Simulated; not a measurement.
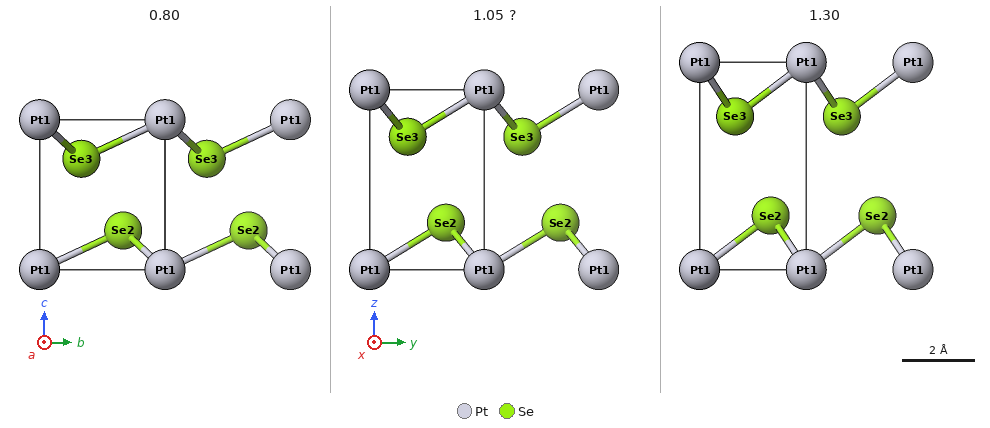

Energy scan for crystalline PtSe₂ (P-3m1), in which the ratio of the cell's length along z to its lengths across, counted as 1 for the reference, is changed at fixed volume (a c/a path), with the atoms kept at their fractional coordinates. x, y and z are the Cartesian axes of the input. Style: ball-and-stick. Shown: the cell of the calculation, repeated 2 × 2 × 1 with one cell outlined, along the a axis.

Level of theory: DFT PBEsol, scalar-relativistic, plane waves, PAW. (plane-wave cutoff 420 eV; k-point mesh 18 × 18 × 12; occupations gaussian; smearing width 0.15 eV; no spin polarisation). Energies (free energies at the smearing named) are counted from the relaxed crystal.

```tsv
axial ratio over its reference value	ΔE (meV/atom)
0.80	138.5
0.85	74.8
0.92	19.8
0.96	4.7
1.00	0.0
1.05	?
1.10	24.8
1.20	86.7
1.30	170.3
```

One row is withheld. What is its energy?

Answer. A straight line between the two neighbours gives 12.4 meV/atom. A cubic through the four nearest rows (0.96, 1.00, 1.10, 1.20) gives, with Lagrange weights, (−0.2790)(4.7) + (0.8437)(0.0) + (0.4821)(24.8) + (−0.0469)(86.7) = 6.6 meV/atom. The calculation gives 6.6 meV/atom, so the cubic is right to the digits shown and the straight line 5.8 meV/atom too high, as the curve bends upwards here.

The whole profile:

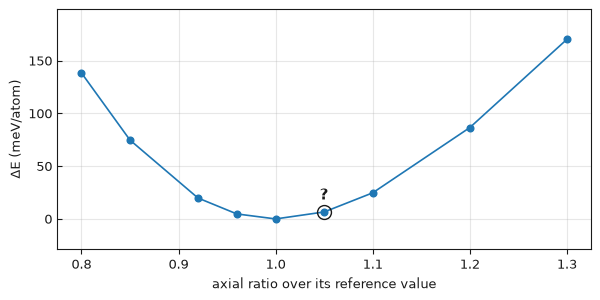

Cost: 9 of the runs behind this (PBEsol single point; inputs of 3 atoms) needed 27 to 47 s of wall time each (median 32 s), on one thread of Arm Neoverse V2. Launch command: `dft run input.yaml --threads 1 --pin off --max-ram 2560MiB --backend cpu --events-out ev --progress --plain --runs-dir out`. The hosts were shared with other jobs. The program was a development build.
